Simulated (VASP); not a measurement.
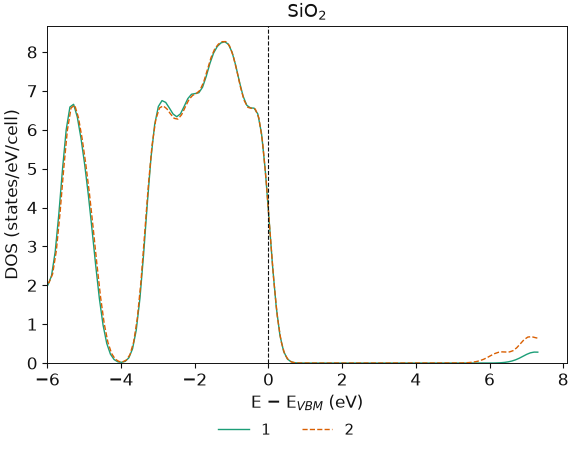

Total densities of states of SiO₂, space group P3_221, 9 atoms in the cell (a = 4.917 Å, c = 5.432 Å (hexagonal axes)), by two methods on the same cell. The DOS curves are built from the levels of the k mesh with Gaussians 0.55 eV wide, which also blur the band edges; ripples of that width can come from the mesh. Each is counted from its own valence-band top.

> Which curve is which? The methods: LDA, r2SCAN.

1 is r2SCAN; 2 is LDA. r2SCAN gives a gap of 6.60 eV and LDA gives a gap of 5.71 eV.

Settings. r2SCAN: VASP PAW PBE potentials, release 64 (Si, O), no spin polarisation, no spin-orbit coupling, 6×6×6 k mesh, 520 eV cutoff, Gaussian smearing of 0.02 eV (VASP). LDA: VASP PAW LDA potentials, release 64 (Si, O), no spin polarisation, no spin-orbit coupling, 6×6×6 k mesh, 520 eV cutoff, Gaussian smearing of 0.02 eV (VASP).

Gaps are the smallest over all k points computed. LDA, GGA and most meta-GGA functionals understate gaps. r2SCAN: the PAW data sets were made with another functional.

Wall time of the runs with 9 atoms in the input: LDA band structure, 2.8 min; r2SCAN band structure, 7 min. They ran on 2 MPI ranks of Intel Xeon 6975P-C (Granite Rapids). Launch command: `mpirun -np 2 vasp_std > vasp.out`. Each time covers all that its run computed. The hosts were shared with other jobs.
